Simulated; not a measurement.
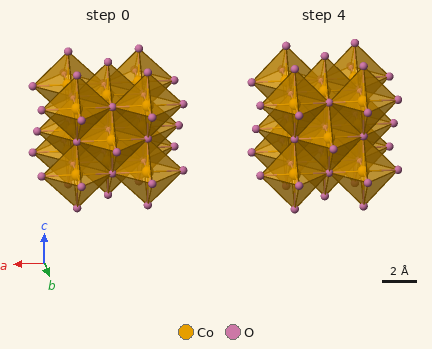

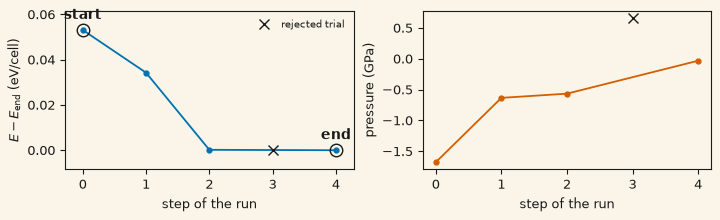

First and last geometry of a relaxation of a crystal of CoO (set up in I4/mmm), with the history of the run. The picture is a polyhedral view of the larger cell on standard axes (4 times the calculation's cell), seen from a free direction.

Case: relaxed functional: r2SCAN.

Method: DFT r2SCAN, scalar-relativistic, plane waves, PAW.

Input
```yaml
crystal:
  lattice:
    - [-1.5080001529, 1.5080001529, 2.1072499549]
    - [1.5080001529, -1.5080001529, 2.1072499549]
    - [1.5080001529, 1.5080001529, -2.1072499549]
  atoms:
    - { symbol: Co, position: [0.0, 0.0, 0.0], spin: 2.74 }
    - { symbol: O, position: [0.5, 0.5, 0.0], spin: 0.38 }
basis:
  ecutwfc: 500
kpoints:
  mp_grid: { grid: [20, 20, 20] }
hamiltonian:
  xc: r2scan
scf:
  occupations: { method: gaussian, width: 0.1 }
output:
  forces: true
  stress: true
  eigenvalues: true
  populations: true
magnetization:
  spin_polarized: true
relax:
  adjacent_minimum: "off"
  f_tol: 0.01
  max_steps: 60
  cell: { stress_tol: 0.05 }
```

Run as
```bash
dft run input.yaml --threads 1 --pin off --max-ram 2560MiB --backend cpu --events-out ev --progress --plain --runs-dir out
```

**Read the history and describe the run.**

The run was cut off at its time limit before the relaxation converged, so the last structure is only a point on the way. After 3 accepted moves (4 points after the start) the energy has fallen by 53.1 meV per cell of the calculation. All forces vanish by symmetry, so only the cell relaxes. Pressure: −1.68 GPa at the start and −0.03 GPa at the end. The line search rejected the trial step at point 3 of the run, counted from 0. No atom moves by more than 0.005 Å relative to the cell. The volume changes by −0.2 %, with a = b 4.265 → 4.147 Å (−2.8 %), c 4.215 → 4.452 Å (+5.6 %). Some distances before and after: Co1–O2 2.107 → 2.226 Å, Co1–O2 (another image) 2.133 → 2.073 Å. The space group stays I4/mmm (No. 139). The run took 18 min on 1 thread of Intel(R) Xeon(R) Processor @ 2.50GHz (Skylake/Cascade Lake), on a shared host, peak memory 0.99 GiB.
